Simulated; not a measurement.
```
Hf N
1.0
     4.54779    0.00000    0.00000
     0.00000    4.54779    0.00000
     0.00000    0.00000    4.54779
Hf N
4 4
Direct
  0.00000 0.00000 0.00000
  0.50000 0.50000 0.00000
  0.50000 0.00000 0.50000
  0.00000 0.50000 0.50000
  0.50000 0.00000 0.00000
  0.00000 0.50000 0.00000
  0.00000 0.00000 0.50000
  0.50000 0.50000 0.50000
```

Space group Fm-3m; computed without spin polarisation.

These are results of DFT PBE, scalar-relativistic, plane waves, PAW, not measurements.

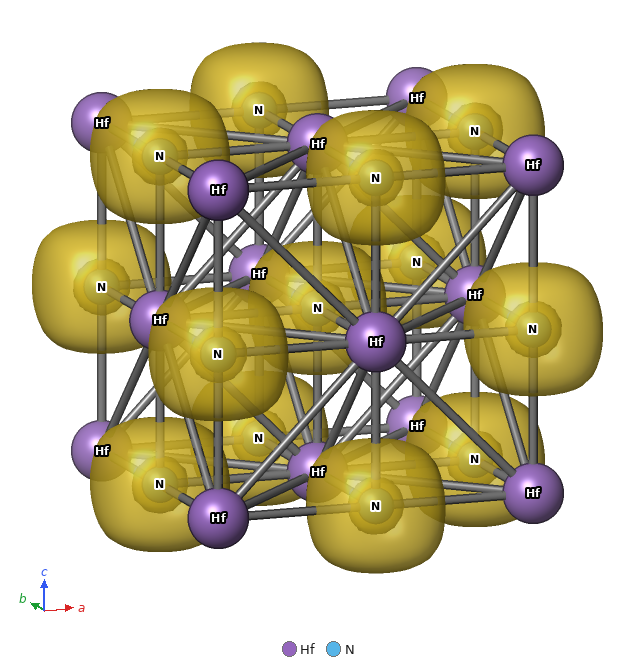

HfN. Isosurface of the electron localisation function at 0.6 (yellow), seen at an oblique angle. Only the valence region is drawn (cores and ρ < 0.01 e/Å³ removed). Sticks mark near contacts.

Core electrons are frozen (PAW), and the valence fields are smoothed inside the atomic spheres.

Q: What do the ELF domains correspond to?

A: The surface consists of four regions wrapped around N (the valence shell of each), counted in one cell of 8 atoms. Regions shared between cells count once.

Values along the shortest contacts:
Hf–N (2.27 Å): the ELF peaks at about 0.80 in the valence shell of N, 0.7 Å from its nucleus, and is about 0.15 at the midpoint (no shared electron pair shows on this line). Hf–Hf (3.22 Å): the ELF is about 0.15 at the midpoint (no shared electron pair shows on this line).

Cost: a run of the PBE cell relaxation behind this (2 atoms in its input) took 27 s on one thread of Arm Neoverse V2. The command was `dft run input.yaml --threads 1 --pin off --max-ram 2560MiB --backend cpu --events-out ev --progress --plain --runs-dir out`. The host was shared with other jobs. The program was a development build.
